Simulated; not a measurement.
**Single-point calculation, with input and output: AlN (part 2 of 2)**

The same run, continued: AlN (slab, 32 atoms in the cell); DFT PBE+D3(BJ), scalar-relativistic, plane waves, PAW, no spin polarisation; cutoff 420 eV, 3×3×1 k-mesh, Gaussian smearing of 0.05 eV. The structure derives from an entry of the Crystallography Open Database. It belongs to a series of runs on one base structure; here: the slab at its places in the relaxed adsorbed structure.

### Output, continued
```
--- Forces (eV/Å), atoms counted from 1 ---
  atom   1  N     -0.00563530    -0.02062027     2.09463206
  atom   2  N     -0.01330112     0.00765557     2.09077107
  atom   3  N      0.00343247    -0.00196178     2.05825182
  atom   4  N      0.01506223     0.01515031     2.09468309
  atom   5  Al     0.02970348     0.01887068    -2.88418235
  atom   6  Al     0.00261566    -0.00152428    -2.86124625
  atom   7  Al    -0.03139555     0.01814654    -2.91588658
  atom   8  Al    -0.00145954    -0.03516192    -2.88434834
  atom   9  N      0.19510247     0.12152491     2.32011392
  atom  10  N      0.01471313    -0.00861790     2.33206972
  atom  11  N     -0.20065957     0.11591004     2.39644591
  atom  12  N     -0.00752735    -0.22976287     2.32052745
  atom  13  Al     0.05000721    -0.12858457    -1.56429591
  atom  14  Al    -0.11537864     0.06707867    -1.58867223
  atom  15  Al    -0.07007861     0.03996752    -1.45033688
  atom  16  Al     0.13595520     0.02096531    -1.56561726
  atom  17  N      0.01695938     0.03547740    -0.00597828
  atom  18  N      0.01425330    -0.00842139     0.00561669
  atom  19  N     -0.01161689     0.00715278    -0.08563315
  atom  20  N     -0.02224479    -0.03167805    -0.00367710
  atom  21  Al     0.01305330     0.00405851    -0.02529026
  atom  22  Al    -0.02129554     0.01225697    -0.36490195
  atom  23  Al    -0.01078457     0.00636243     0.04028519
  atom  24  Al     0.00291207    -0.01328134    -0.02434060
  atom  25  N      0.01515461    -0.06346877    -0.20427628
  atom  26  N     -0.29710646     0.17196605     0.45643947
  atom  27  N      0.02359872    -0.01383480    -0.35968624
  atom  28  N      0.06184655     0.01958518    -0.20488160
  atom  29  Al    -0.06135759    -0.15826321     0.27965611
  atom  30  Al     0.08761550    -0.04955695    -0.04301600
  atom  31  Al     0.08249904    -0.05050011     0.26755498
  atom  32  Al     0.10534452     0.13311616     0.27936588
  max |Σ_I F_I| component: 1.46e-4 eV/Å
--- Band table (eV; the first three rows and the last of 5) ---
  k-point 0: bands = ["-18.4233", "-17.2839", "-16.7554", "-16.5955", "-16.5363", "-16.2439", "-16.1915", "-16.1752", "-16.0649", "-14.8465", "-14.8295", "-14.8161", "-13.5080", "-12.2963", "-12.2959", "-12.2934", "-9.1818", "-9.1225", "-9.0955", "-8.7450", "-8.5334", "-8.4843", "-8.3583", "-7.2178", "-7.1736", "-7.1577", "-6.5209", "-6.1052", "-6.0290", "-6.0150", "-5.4717", "-5.4154", "-5.3850", "-5.0810", "-5.0469", "-5.0422", "-4.9719", "-4.8643", "-4.7739", "-4.7628", "-4.6357", "-4.6219", "-4.4543", "-4.3568", "-4.3355", "-3.9766", "-3.9740", "-3.4205", "-3.4131", "-3.3708", "-3.3291", "-3.2320", "-3.2226", "-2.5297", "-2.5290", "-1.4569", "-0.9577", "-0.9573", "-0.9569", "-0.9304", "-0.4852", "-0.4849", "-0.4784", "-0.1804", "-0.1804", "0.3484", "0.3522", "1.2280", "1.8259", "1.9252", "1.9781", "2.1667", "2.8656", "2.8666", "2.9442", "3.1376", "3.1911", "3.2073", "3.4334", "3.8538", "4.0105", "4.3816", "4.7791", "4.9597", "5.0157", "5.3927", "5.5265", "5.6725", "6.1301", "6.2934", "6.3170", "6.3375", "6.4215", "6.5686", "6.6031", "6.8576"]
  k-point 1: bands = ["-18.1013", "-17.2574", "-17.0175", "-16.7273", "-16.6225", "-16.4319", "-16.1846", "-16.1502", "-15.8403", "-15.2158", "-14.8433", "-14.8401", "-13.2442", "-12.6423", "-12.3020", "-12.3000", "-8.7158", "-8.6128", "-8.4111", "-8.2491", "-8.1293", "-8.0120", "-7.7826", "-7.1152", "-6.9910", "-6.8913", "-6.5925", "-6.3894", "-6.3219", "-6.0831", "-5.9839", "-5.9447", "-5.6584", "-5.5541", "-5.4613", "-5.2505", "-5.1164", "-4.9572", "-4.8038", "-4.7509", "-4.6959", "-4.6117", "-4.5743", "-4.4993", "-4.3276", "-4.2628", "-4.1972", "-4.1326", "-4.0371", "-3.6439", "-3.2045", "-3.0822", "-3.0290", "-2.9169", "-2.7690", "-1.7098", "-1.7095", "-1.3976", "-0.9674", "-0.7799", "-0.7565", "-0.5361", "-0.3929", "-0.3388", "-0.3325", "0.1272", "0.5467", "1.6338", "2.4497", "2.5921", "2.8084", "2.8837", "3.1891", "3.4674", "3.5400", "3.5756", "3.8785", "3.9157", "4.1328", "4.3410", "4.8491", "5.0278", "5.1170", "5.1929", "5.3816", "5.5328", "5.6919", "5.8370", "5.9790", "6.0778", "6.1615", "6.2343", "6.3116", "6.4023", "6.4861", "6.5413"]
  k-point 2: bands = ["-18.1013", "-17.2573", "-17.0174", "-16.7272", "-16.6227", "-16.4320", "-16.1846", "-16.1501", "-15.8404", "-15.2158", "-14.8434", "-14.8400", "-13.2442", "-12.6423", "-12.3020", "-12.3000", "-8.7159", "-8.6126", "-8.4112", "-8.2491", "-8.1290", "-8.0119", "-7.7827", "-7.1152", "-6.9911", "-6.8912", "-6.5925", "-6.3894", "-6.3221", "-6.0831", "-5.9838", "-5.9448", "-5.6585", "-5.5543", "-5.4611", "-5.2507", "-5.1164", "-4.9572", "-4.8037", "-4.7509", "-4.6958", "-4.6117", "-4.5745", "-4.4993", "-4.3276", "-4.2627", "-4.1972", "-4.1326", "-4.0369", "-3.6439", "-3.2045", "-3.0821", "-3.0290", "-2.9169", "-2.7690", "-1.7098", "-1.7095", "-1.3976", "-0.9674", "-0.7799", "-0.7565", "-0.5361", "-0.3929", "-0.3388", "-0.3325", "0.1272", "0.5468", "1.6335", "2.4498", "2.5920", "2.8085", "2.8835", "3.1891", "3.4678", "3.5400", "3.5754", "3.8785", "3.9158", "4.1330", "4.3409", "4.8490", "5.0278", "5.1171", "5.1930", "5.3818", "5.5328", "5.6920", "5.8372", "5.9791", "6.0777", "6.1616", "6.2343", "6.3115", "6.4022", "6.4861", "6.5413"]
  k-point 4: bands = ["-18.0969", "-17.2756", "-17.0235", "-16.7216", "-16.5861", "-16.4400", "-16.1863", "-16.1637", "-15.8386", "-15.2168", "-14.8565", "-14.8265", "-13.2442", "-12.6423", "-12.3016", "-12.3004", "-8.6794", "-8.6778", "-8.3542", "-8.2294", "-8.1813", "-8.0426", "-7.7564", "-7.1088", "-6.9397", "-6.9245", "-6.6032", "-6.3537", "-6.3047", "-6.0940", "-6.0200", "-5.9511", "-5.6329", "-5.5470", "-5.4858", "-5.2425", "-5.1416", "-4.9434", "-4.8595", "-4.7380", "-4.7233", "-4.6199", "-4.5401", "-4.4644", "-4.3212", "-4.2730", "-4.1962", "-4.1239", "-4.0490", "-3.6437", "-3.2032", "-3.0878", "-3.0226", "-2.9175", "-2.7701", "-1.7103", "-1.7089", "-1.3976", "-0.9470", "-0.7799", "-0.7524", "-0.5375", "-0.3929", "-0.3386", "-0.3324", "0.0503", "0.5344", "1.7013", "2.4724", "2.6093", "2.8054", "2.9014", "3.2126", "3.4373", "3.5424", "3.5891", "3.8866", "3.9059", "4.1086", "4.3345", "4.8800", "5.1026", "5.1344", "5.1871", "5.2463", "5.5746", "5.7310", "5.7320", "5.9740", "6.0684", "6.1286", "6.2124", "6.3214", "6.4352", "6.4491", "6.5455"]
```

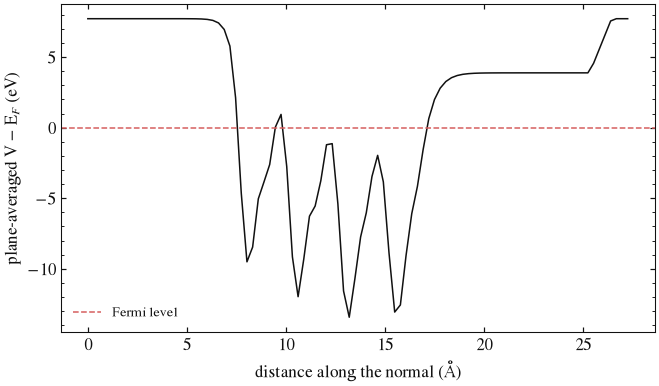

Figure 1. Plane average of the electrostatic potential energy of an electron across the cell, from the Fermi level. The vacuum level lies 3.88 eV above the Fermi level on the upper side and 7.72 eV on the lower.

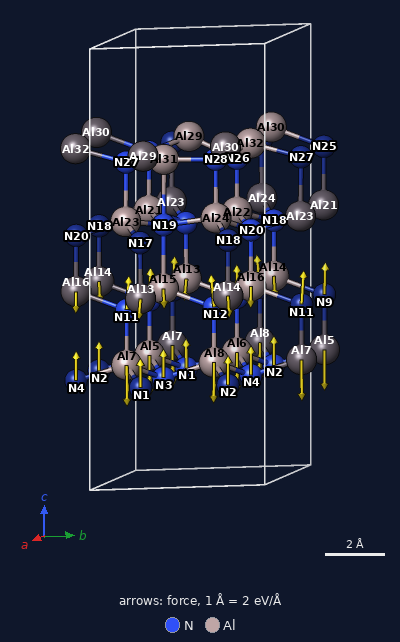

Figure 2. Forces on the atoms as yellow arrows (ball-and-stick view of the cell of the calculation, with the vacuum cut short, seen slightly off an axis; neighbours outside the cell are drawn fainter; atoms are numbered from 1 in the order of the input); the smallest are left out. The largest act on Al7 (2.92 eV/Å); Al5, Al8 (2.88 eV/Å); Al6 (2.86 eV/Å); N11 (2.41 eV/Å), among others. The geometry is not a stationary point of this energy.

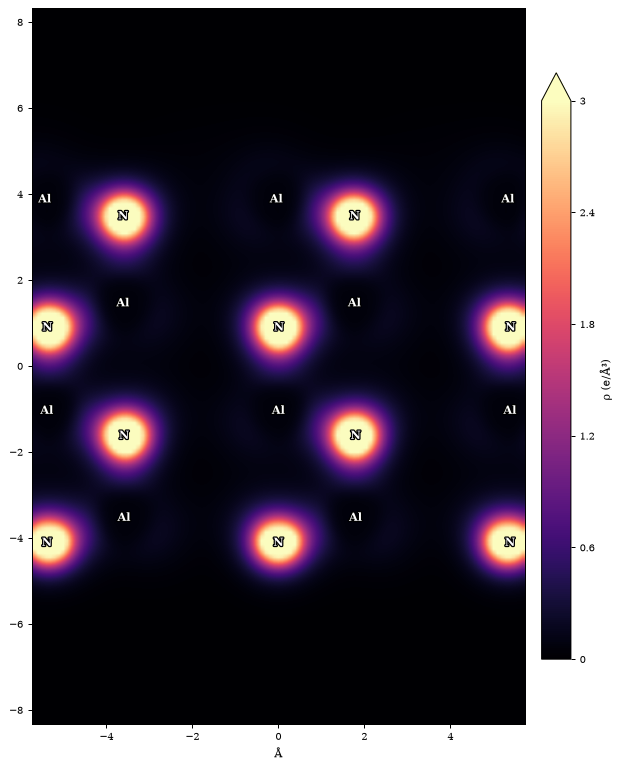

Figure 3. Valence pseudo-density on the (110) plane of the calculation cell, a cut from vacuum to vacuum. Atoms in the plane: N and Al. Al–N (1.85 Å): ρ at the midpoint is about 0.73 e/Å³. Al–N (1.89 Å): the density is about 0.69 e/Å³ at the midpoint. Al–N (1.90 Å): the density is about 0.64 e/Å³ at the midpoint. Al–N (2.02 Å): the density is about 0.54 e/Å³ at the midpoint. The density dies away to nearly zero in the vacuum. The plotted fields are those of the smooth pseudo-waves, so they aren't physical inside the PAW spheres.

### Key numbers

```tsv
quantity	value
outcome	converged
electrons treated	128
free energy	−14779.4761 eV
work function, top face	3.88 eV
work function, bottom face	7.72 eV
Fermi energy	−0.327 eV
gap on the k-point mesh	none (metallic)
work function (upper face)	3.88 eV
largest force (length of the vector)	2.916 eV/Å
hardware	2 threads of Arm Neoverse V2, 24 GiB of memory available, shared host
wall time	44 s (CPU time 85 s)
peak memory	1.3 GiB
```
